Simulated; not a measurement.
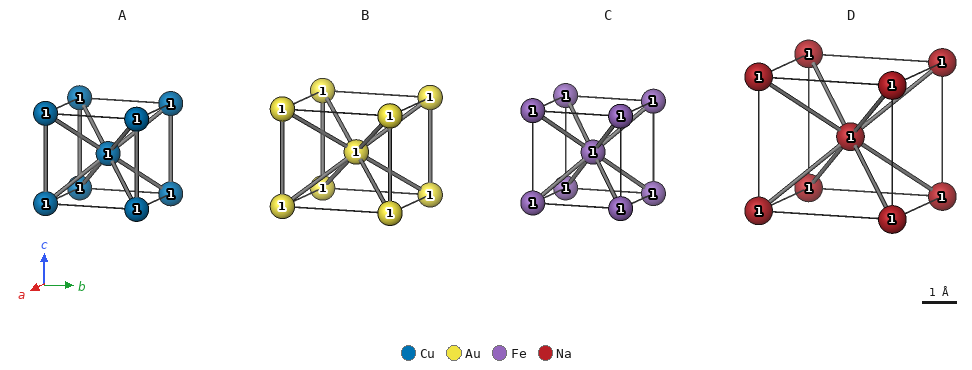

One structure type (space group I4/mmm for the parent) with different elements on its sites, each relaxed in cell and atoms to zero pressure (within 0.1 GPa). The picture is a ball-and-stick view of the conventional cell (2 times the calculation's cell), seen slightly off an axis. Lengths and directions refer to the drawn axes.

The calculation used DFT PBEsol, scalar-relativistic, plane waves, PAW. Set-up: plane-wave cutoff 420 eV; occupations gaussian; smearing width 0.1 eV. The k-mesh is chosen for each cell (20×20×20, 18×18×18, 14×14×14). Spin polarisation is switched on in some of the runs only.

> Give the formulas, and rank the crystals by volume per atom, smallest first.

C = Fe (10.8 Å³), A = Cu (11.4 Å³), B = Au (17.1 Å³), D = Na (36.4 Å³).

Cost: 4 of the runs behind this (PBEsol cell relaxation) took 7.9 to 38 s of wall time each, on one thread of Intel Xeon 6975P-C (Granite Rapids). The hosts were shared with other jobs. The program was a development build.
